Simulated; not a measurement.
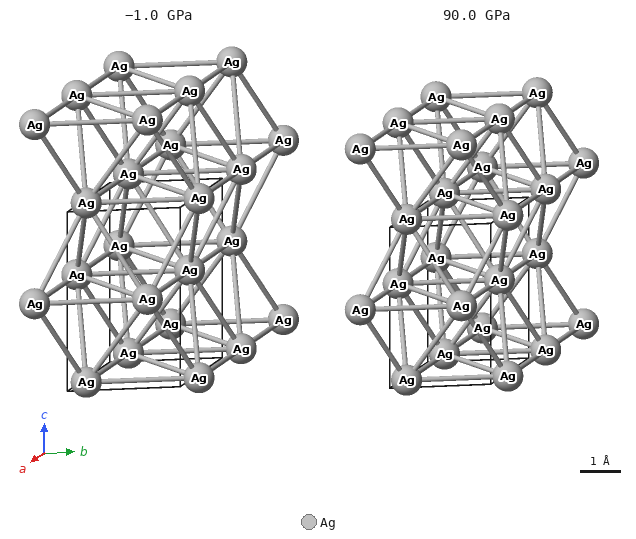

Crystalline Ag (set up in P6_3/mmc), relaxed (cell and atoms) at several target pressures. The picture shows the first and the last member. The picture is a ball-and-stick view of the cell of the calculation, repeated 3 × 2 × 2 with one cell outlined, seen slightly off an axis.

Computed with an electronic-structure code: DFT PBEsol, scalar-relativistic, plane waves, PAW. Settings: plane-wave cutoff 420 eV; k-point mesh 18 × 18 × 10; occupations gaussian; smearing width 0.1 eV; no spin polarisation; cell and atoms relaxed; force threshold 0.008 eV/Å.

```tsv
pressure (GPa)	volume (Å³/atom)	a (Å)	c (Å)
−1.0	16.844	2.875	4.705
0.0	16.696	2.867	4.691
1.0	16.560	2.859	4.678
4.0	16.186	2.838	4.642
12.0	15.393	2.791	4.564
25.0	14.479	2.735	4.471
50.0	?	?	?
90.0	12.170	2.580	4.222
```

One row is withheld. What does the calculation give there?

Murnaghan's form V = V₀(1 + B′P/B₀)^(−1/B′), with V₀ = 16.696 Å³ from the row at zero pressure, fits the other rows with B₀ = 121 GPa and B′ = 4.80 (largest miss 0.016 Å³). At 50.0 GPa it gives 16.696 × (1 + 4.80 × 50.0/121)^(−1/4.80) = 13.296 Å³ per atom. The calculation gives 13.324 Å³/atom (a = 2.660 Å, c = 4.349 Å). The estimate is 0.028 Å³/atom too low. From the first member to the last: Ag–Ag 2.879 → 2.584 Å.

The whole series:

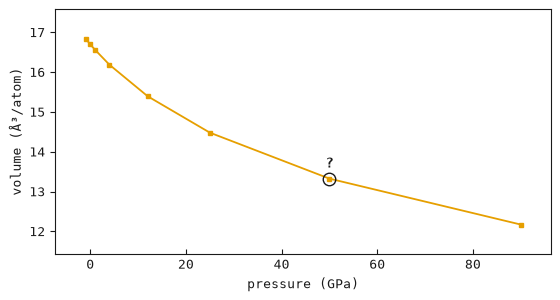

Whether another phase lies lower wasn't checked.

Time and hardware: 8 of the runs behind this (inputs of 2 atoms) needed 17 to 45 s of wall time each (median 19 s), on one thread of Arm Neoverse V2 or Intel Xeon Platinum 8488C (Sapphire Rapids). Among them: PBEsol cell relaxation, 45 s. Launch command: `dft run input.yaml --threads 1 --pin off --max-ram 2560MiB --backend cpu --events-out ev --progress --plain --runs-dir out`. The hosts were shared with other jobs. The program was a development build.
